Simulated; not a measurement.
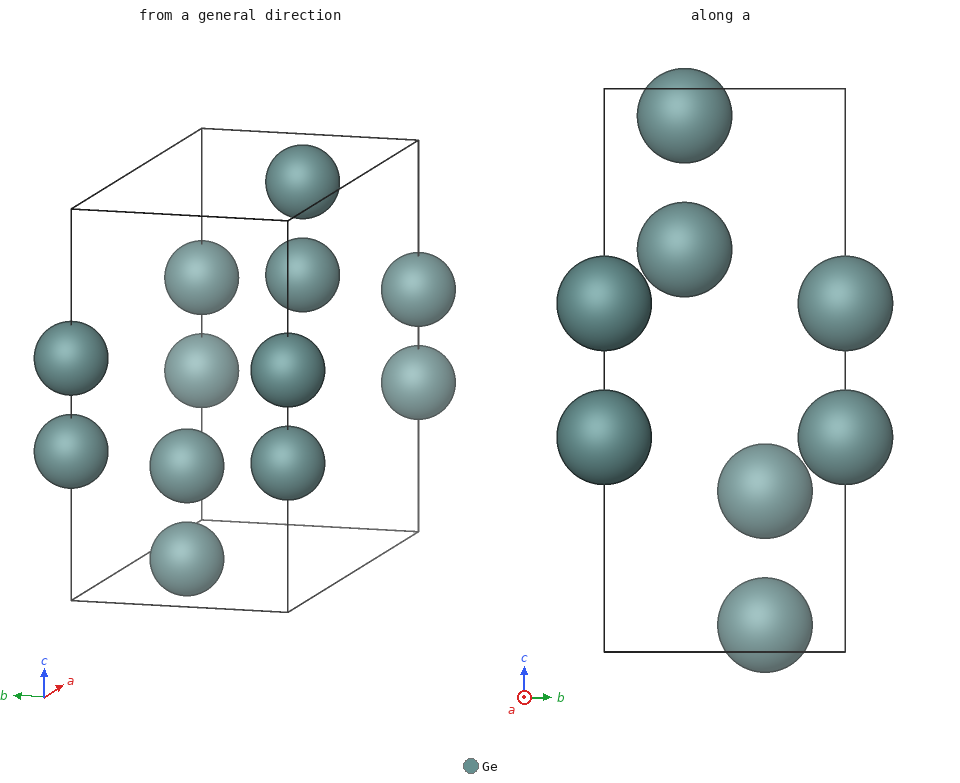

We look at a spheres-only model of the crystal from a general direction and along the a axis. The lines enclose the conventional unit cell; boundary atoms appear with their images.

How many atoms are there in one cell?

6 (germanium), counting shared atoms by their share.

Identify the Bravais lattice.

Rhombohedral (trigonal R) lattice; the crystal system is trigonal.

Determine the space group.

R-3m (No. 166), with Ge on 6c.

Provenance: a measured structure from the Crystallography Open Database. The cell was then strained or its atoms displaced on purpose. It was the input of a calculation with the program.

At this level of theory the cell isn't at rest (compressed, at 22 GPa and force components up to 4.9 eV/Å), so its distances can differ from those at equilibrium, the more so the softer the solid.

Time and hardware: the PBEsol single point behind this (2 atoms in its input) needed 28 s (wall time) on one thread (processor not recorded). The program was a development build.
